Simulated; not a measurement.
Start from this file.

```cif
data_structure
_symmetry_space_group_name_H-M 'P 1'
_symmetry_Int_Tables_number 1
_cell_length_a 2.8530
_cell_length_b 2.8530
_cell_length_c 3.3665
_cell_angle_alpha 90.000
_cell_angle_beta 90.000
_cell_angle_gamma 90.000
_cell_volume 27.40
loop_
_atom_site_label
_atom_site_type_symbol
_atom_site_fract_x
_atom_site_fract_y
_atom_site_fract_z
_atom_site_occupancy
Zn1 Zn 0.50000 0.50000 0.50000 1
Pd1 Pd 0.00000 0.00000 0.00000 1
```

What does this file describe?

Answer. Formula: ZnPd. The symmetry is that of P4/mmm (No. 123), on a primitive tetragonal lattice. There are 2 atoms in the cell: 1 Zn, 1 Pd. Each Zn atom is coordinated by eight Pd and four Zn in a distorted cuboctahedral arrangement (2.63 Å to Pd, 2.85 Å to Zn). Each Pd atom is coordinated by eight Zn and four Pd in a distorted cuboctahedral arrangement (2.63 Å to Zn, 2.85 Å to Pd). The bonds build a three-dimensional framework.

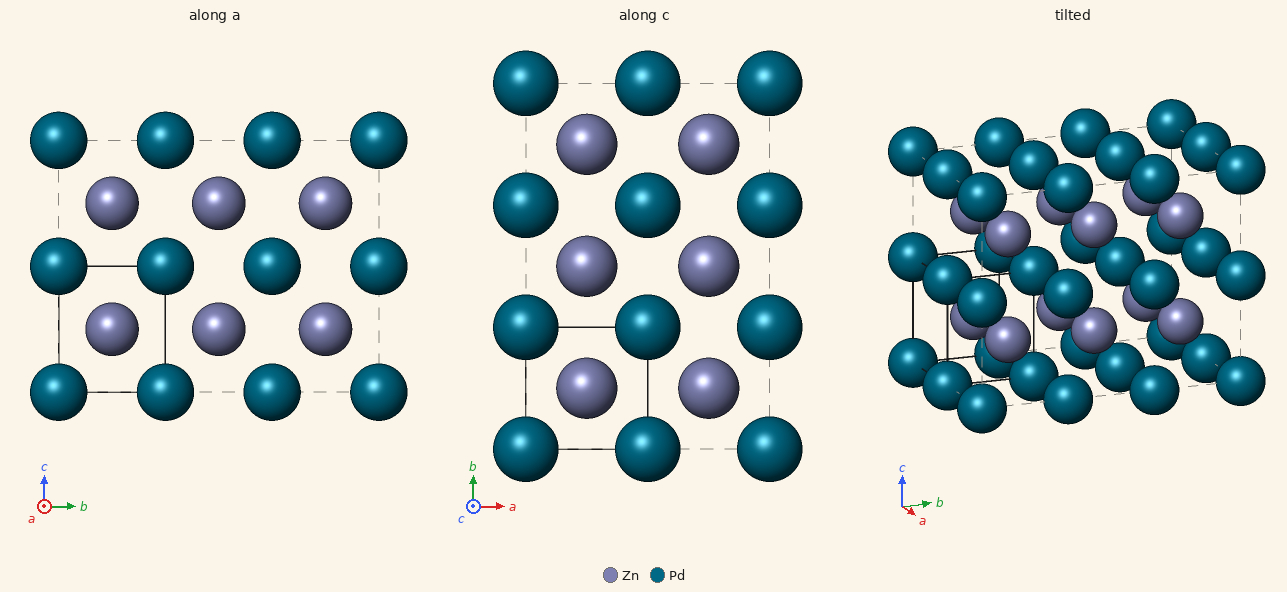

View along the a axis, along the c axis and slightly off an axis, drawn as a spheres-only model. The solid frame is a single conventional unit cell within a 2×3×2 block.

Starting structure: a structure listed in the Materials Project. The final geometry of a relaxation with DFT PBEsol, scalar-relativistic, plane waves, PAW is shown.

Run time: a run of the PBEsol cell relaxation behind this (2 atoms in its input) took 53 s (wall time) on one thread (processor not recorded). The program was a development build.
